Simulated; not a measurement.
Ca₂CuO₃ (6 atoms in the cell), run with an electronic-structure code.

```
crystal:
  lattice:
    - [0.0, 0.0, 2.5847528]
    - [0.0, -2.9971712, 0.0]
    - [4.8534504, 1.4985856, -1.292376]
  atoms:
    - { symbol: Ca, position: [0.65, 0.15, 0.3] }
    - { symbol: Ca, position: [0.35, 0.85, 0.7] }
    - { symbol: Cu, position: [0.0, 0.5, 0.0] }
    - { symbol: O, position: [0.84, 0.34, 0.68] }
    - { symbol: O, position: [0.16, 0.66, 0.32] }
    - { symbol: O, position: [0.0, 0.0, 0.0] }
  symmetry: { tolerance: 0.0003 }
kpoints:
  mp_grid: { grid: [6, 6, 6], shift: [0, 0, 0] }
magnetization:
  spin_polarized: false
scf:
  occupations: { method: fermi_dirac }
  max_iter: 50
hamiltonian:
  pseudopotentials: { kind: paw }
  xc: r2scan
basis:
  ecutwfc: 500
output:
  forces: true
  stress: true
  eigenvalues: true
```

Command:
```bash
dft run input.yaml --threads 1 --pin off --max-ram 2560MiB --backend cpu --events-out ev --progress --plain --runs-dir out
```

### Will this run converge, and how?

It converged, after 10 iterations. The residual falls at every step. The input holds a fault (a lattice far too small). The SCF closed all the same, which doesn't make the results meaningful for the real system.

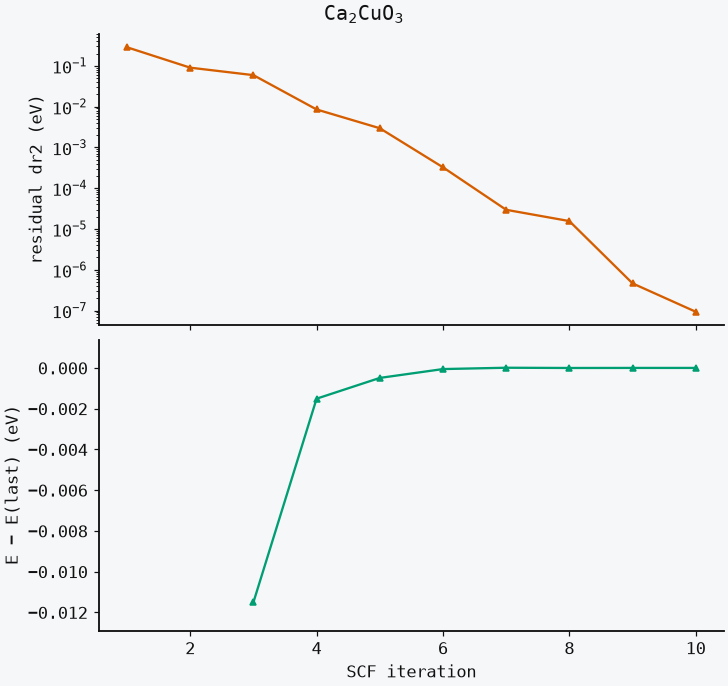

SCF iterations of a calculation: density residual dr2, Harris–Foulkes energy less its last value. The starting density is a sum of atomic densities corrected by a trained network. The first two energies lie far off the scale and aren't drawn.

Cost: the run behind this (6 atoms in its input) took 9.9 s (wall time) on one thread of Arm Neoverse V2. The host was shared, so the time is rough. The program was a development build.
